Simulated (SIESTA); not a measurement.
## A series of single points on SrB₆

System: SrB₆ (Pm-3m, 7 atoms in the cell).
Method: Kohn-Sham DFT of a periodic cell, LDA, PseudoDojo 0.4 standard, converted to PSML, no spin polarisation (SIESTA 5.4.2).

The 7 runs differ only in the geometry, by an even scaling of the cell at fixed fractional positions. The structure derives from an entry of the Crystallography Open Database.

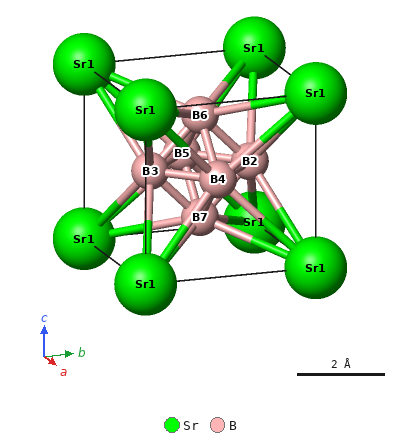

Figure 1. The structure of run 4 (ball-and-stick view of the cell of the calculation, seen slightly off an axis; atoms are numbered from 1 in the order of the input). An atom can appear more than once, as a periodic image.

## Input of run 4
```
SystemName                      SrB6
SystemLabel                     SrB6
NumberOfSpecies                 2
NumberOfAtoms                   7
%block ChemicalSpeciesLabel
  1  38 Sr
  2   5 B
%endblock ChemicalSpeciesLabel

LatticeConstant                 1.0 Ang
%block LatticeVectors
     4.1900000000     0.0000000000     0.0000000000
     0.0000000000     4.1900000000     0.0000000000
     0.0000000000     0.0000000000     4.1900000000
%endblock LatticeVectors
AtomicCoordinatesFormat         Fractional
%block AtomicCoordinatesAndAtomicSpecies
     0.0000000000     0.0000000000     0.0000000000  1  Sr
     0.5000000000     0.7930000000     0.5000000000  2  B
     0.5000000000     0.2070000000     0.5000000000  2  B
     0.7930000000     0.5000000000     0.5000000000  2  B
     0.2070000000     0.5000000000     0.5000000000  2  B
     0.5000000000     0.5000000000     0.7930000000  2  B
     0.5000000000     0.5000000000     0.2070000000  2  B
%endblock AtomicCoordinatesAndAtomicSpecies

%block kgrid.MonkhorstPack
    4   0   0  0.0
    0   4   0  0.0
    0   0   4  0.0
%endblock kgrid.MonkhorstPack
XC.Functional                   LDA
XC.Authors                      PW92
PAO.BasisSize                   DZP
PAO.EnergyShift                 0.003 Ry
Mesh.Cutoff                     500 Ry
OccupationFunction              FD
ElectronicTemperature           0.05 eV
MaxSCFIterations                120
SCF.MustConverge                false
SCF.Mixer.Method                Pulay
SCF.Mixer.Weight                0.25
SCF.Mixer.History               8
SCF.DM.Tolerance                5.0e-05
SCF.H.Tolerance                 1.0e-03 eV
WriteForces                     true
Charge.Mulliken                 end
%block PAO.Basis
  Sr 5
  n=4 0 2
    3.905 0.000
  n=5 0 2
    9.500 0.000
  n=4 1 2
    4.631 0.000
  n=5 1 1
    9.500
  n=4 2 1
    7.000
%endblock PAO.Basis
```

Command:
```bash
siesta < SrB6.fdf > SrB6.out 2>&1
```

Run 6 differs from it as follows:
```diff
-     4.1900000000     0.0000000000     0.0000000000
-     0.0000000000     4.1900000000     0.0000000000
-     0.0000000000     0.0000000000     4.1900000000
+     4.2451379020     0.0000000000     0.0000000000
+     0.0000000000     4.2451379020     0.0000000000
+     0.0000000000     0.0000000000     4.2451379020
```

## Results, with one run withheld

| run | volume per atom (Å³) | free energy per atom, from the lowest run given (meV) | pressure (GPa) | gap on the mesh (eV) |
| --- | --- | --- | --- | --- |
| 1 | 9.878 | 21.17 | 11.14 | 0.04 |
| 2 | 10.088 | 9.23 | 7.14 | 0.01 |
| 3 | 10.298 | 2.30 | 3.47 | 0.02 |
| 4 | 10.509 | 0.00 | 0.10 | 0.05 |
| 5 | 10.719 | 1.94 | −3.01 | 0.07 |
| 6 | 10.929 | ? | ? | ? |
| 7 | 11.139 | 17.23 | −8.48 | 0.13 |

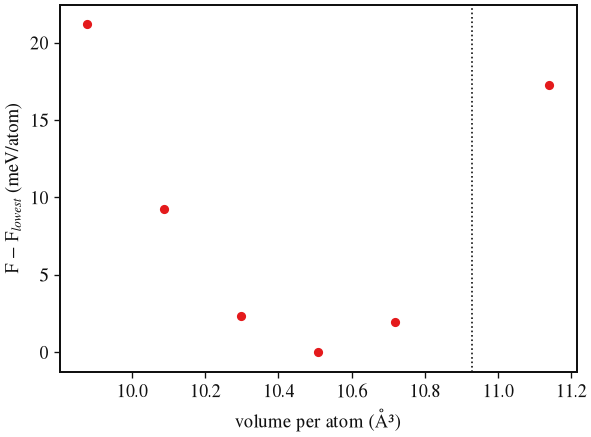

Figure 2. Free energy per atom of the runs given; the dotted line marks run 6.

Estimate the energy of run 6 from the others.

A cubic polynomial in V^(−2/3) (the Birch–Murnaghan form), fitted to the 6 runs given, misses them by at most 0.01 meV per atom. With x = V^(−2/3) − 0.20955 Å⁻², it reads F = 0.38205 + 653.2 x + 2.7278e+05 x² − 5.3113e+05 x³ (meV per atom). At run 6 it gives 7.79 meV per atom, and the run itself gives 7.79. The slope of the fit gives a pressure −dF/dV of −5.87 GPa there, and the run prints −5.86 GPa. The fit has its minimum at 10.514 Å³ per atom, where V d²F/dV² gives 162 GPa. Cell shape and fractional positions are held, so this is the stiffness under even scaling; the relaxed bulk modulus wasn't computed. The gap on the mesh lies between 0.01 eV (run 2) and 0.13 eV (run 7); run 6 has 0.10 eV. These are gaps of this functional on this mesh, which can miss the band edges; they aren't the measured gap.

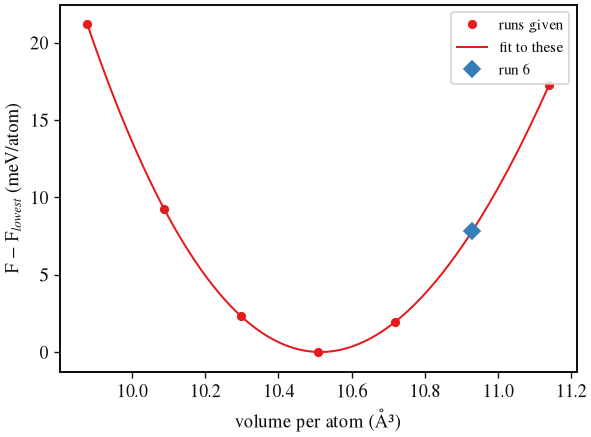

Figure 3. The fit and the withheld run.

## Some lines of the output (run 6)
```
[...]
outcell: Cell volume (Ang**3)        :     76.5025
stepf: Fermi-Dirac step function
siesta: Etot    =     -1413.127632
siesta: FreeEng =     -1413.127632
        iscf     Eharris(eV)        E_KS(eV)     FreeEng(eV)     dDmax    Ef(eV) dHmax(eV)
siesta: E_KS(eV) =            -1417.0520
siesta: E_KS - E_eggbox =     -1417.0520
siesta: Etot    =     -1417.052022
siesta: FreeEng =     -1417.057960
siesta:         Fermi =      -7.916090
siesta: Cell volume =         76.502461 Ang**3
    Orbital volume contribution        =           7.849459 eV
```

Notes: Points of doubt noted for this run: mulliken charges of long orbitals. With a small basis of atomic orbitals these values can differ much from converged plane-wave results.

Timing: 7 timed runs behind this (LDA single point; inputs of 7 atoms) needed 2.6 to 3.2 min of wall time each (median 3 min), on one thread of Arm Neoverse V1. The hosts were shared with other jobs.
